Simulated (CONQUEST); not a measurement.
# K2Se: 7 runs along one coordinate

System: K2Se (Fm-3m, 6 atoms in the cell).
Method: Kohn-Sham DFT of a periodic cell, PBE, PseudoDojo NC PBE, no spin polarisation (CONQUEST 1.3).

The 7 runs differ only in the geometry, by an even scaling of the cell at fixed fractional positions. The structure derives from an entry of the Crystallography Open Database.

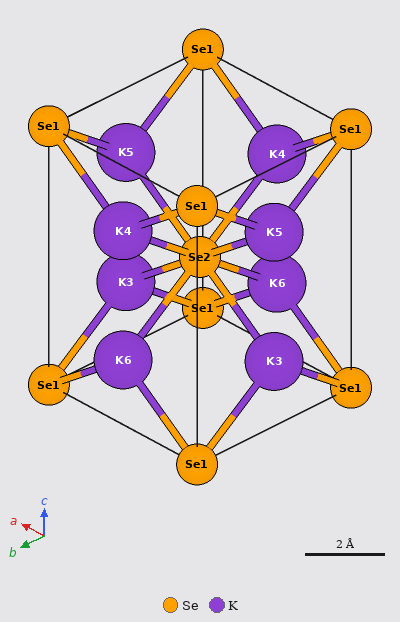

Figure 1. The structure of run 4 (ball-and-stick view of the cell of the calculation, seen at an oblique angle; atoms are numbered from 1 in the order of the input).

### Input of run 4
```
IO.Title K2Se
IO.Coordinates coords.dat
IO.FractionalAtomicCoords T
IO.Iprint 2
IO.Iprint_init 1
General.NumberOfSpecies 2
General.PseudopotentialType hamann
AtomMove.TypeOfRun static
AtomMove.FullStress T
Grid.PointsAlongX 60
Grid.PointsAlongY 60
Grid.PointsAlongZ 72
DM.SolutionMethod diagon
Diag.MPMesh T
Diag.GammaCentred T
Diag.MPMeshX 5
Diag.MPMeshY 5
Diag.MPMeshZ 4
Diag.kT 0.00183747
minE.SCTolerance 1e-6
SC.MaxIters 100
IO.AtomChargeOutput T
%block ChemicalSpeciesLabel
1 78.960 Se
2 39.100 K
%endblock
```

Command:
```bash
OMP_NUM_THREADS=1 Conquest
```

Lattice vectors (Å) and fractional positions of run 4:
```
   5.427752    0.000000    0.000000
   0.000000    5.427752    0.000000
   0.000000    0.000000    7.676000
Se  0.000000  0.000000  0.000000
Se  0.500000  0.500000  0.500000
K   0.000000  0.500000  0.250000
K   0.500000  0.000000  0.750000
K   0.000000  0.500000  0.750000
K   0.500000  0.000000  0.250000
```

Run 3 has the same physical settings and fractional positions; its lattice vectors (Å) are:
```
   5.391323    0.000000    0.000000
   0.000000    5.391323    0.000000
   0.000000    0.000000    7.624482
```

### Results, with one run withheld

| run | volume per atom (Å³) | free energy per atom, from the lowest run given (meV) | pressure (GPa) | gap on the mesh (eV) |
| --- | --- | --- | --- | --- |
| 1 | 35.428 | 36.94 | 2.94 | 1.37 |
| 2 | 36.182 | 24.55 | 2.31 | 1.30 |
| 3 | 36.936 | ? | ? | ? |
| 4 | 37.690 | 8.14 | 1.20 | 1.17 |
| 5 | 38.444 | 3.42 | 0.84 | 1.11 |
| 6 | 39.197 | 0.65 | 0.37 | 1.06 |
| 7 | 39.951 | 0.00 | −0.05 | 1.00 |

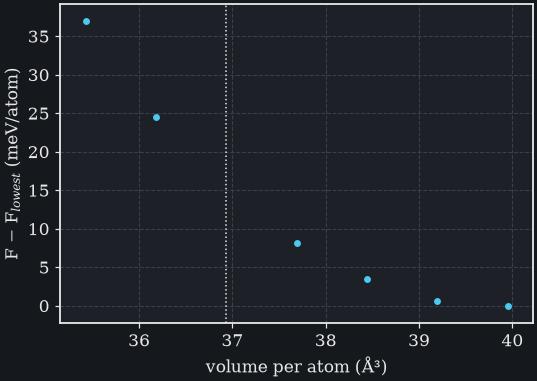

Figure 2. Free energy per atom of the runs given; the dotted line marks run 3.

Estimate the energy of run 3 from the others.

A cubic polynomial in V^(−2/3) (the Birch–Murnaghan form), fitted to the 6 runs given, misses them by at most 0.09 meV per atom. With x = V^(−2/3) − 0.08885 Å⁻², it reads F = 7.5744 + 4738.6 x + 7.4096e+05 x² + 1.1695e+06 x³ (meV per atom). At run 3 it gives 15.08 meV per atom, and the run itself gives 14.93. The slope of the fit gives a pressure −dF/dV of 1.74 GPa there, and the run prints 1.81 GPa. The two needn't agree exactly: the fit is approximate, and the printed stress carries an error of its own. The fit has its minimum at 39.910 Å³ per atom, where V d²F/dV² gives 19.1 GPa: the bulk modulus at this level, since symmetry fixes the shape and the positions. The gap on the mesh goes, without turning, from 1.37 eV in run 1 to 1.00 eV in run 7; run 3 has 1.24 eV. These are gaps of this functional on this mesh, which can miss the band edges; they aren't the measured gap.

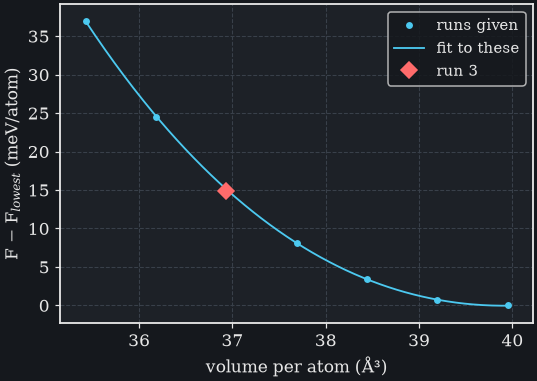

Figure 3. The fit and the withheld run.

### Some lines of the output (run 3)
```
[...]
      Using Fermi-Dirac smearing
          DFT Total Energy                 :      -362.650634215243372 Ha
          DFT Total Energy                 :      -362.743387946182168 Ha
          DFT Total Energy                 :      -362.745189822750262 Ha
          DFT Total Energy                 :      -362.745176685775107 Ha
          DFT Total Energy                 :      -362.745207840627074 Ha
      |* DFT total energy        =      -362.745207840627074 Ha
    force: Average pressure:      1.80659956 GPa
```

Notes: Points of doubt noted for this run: small atomic basis. With a small basis of atomic orbitals these values can differ much from converged plane-wave results.

Time and hardware: 7 timed runs behind this (PBE equation of state) needed 27 to 32 s of wall time each (median 30 s), on one thread of Intel Xeon 6975P-C (Granite Rapids). The hosts were shared, so the times are rough.
